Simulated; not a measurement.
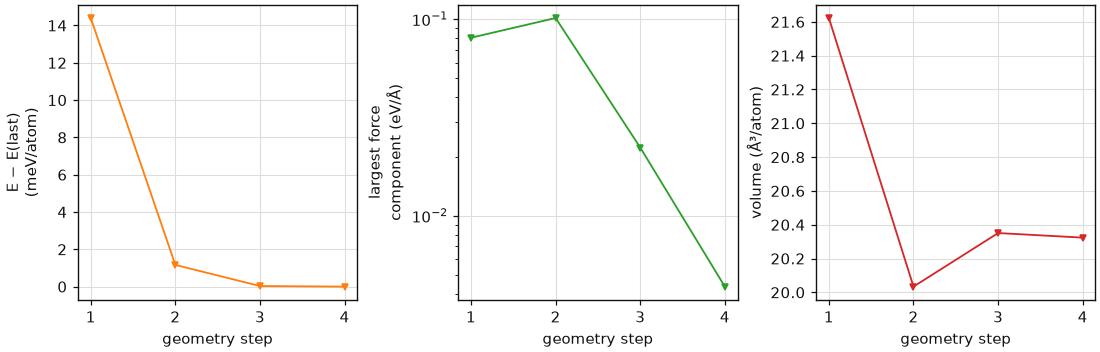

History of a geometry optimisation. The run: Mg₃As₂ (P-3m1, 5 atoms in the cell), by DFT LDA, scalar-relativistic, plane waves, PAW; cutoff 420 eV, 9×9×4 k-mesh, Gaussian smearing of 0.02 eV. Atoms and cell relax. A closing SCF on a freshly chosen basis isn't drawn.

The optimisation met its thresholds at geometry 4, counting the start as the first. The energy fell by about 14 meV/atom from the first step to the last. The largest force component goes from about 0.08 eV/Å at the start to 4 × 10⁻³ eV/Å at the end. The volume shrinks from 21.6 to 20.3 Å³ per atom (−6 %), overshooting to 20.0 at step 2.

Timing: the LDA cell relaxation behind this (5 atoms in its input) took 41 s of wall time on one thread of Arm Neoverse V1. The host was shared, so the time is rough. The program was a development build.
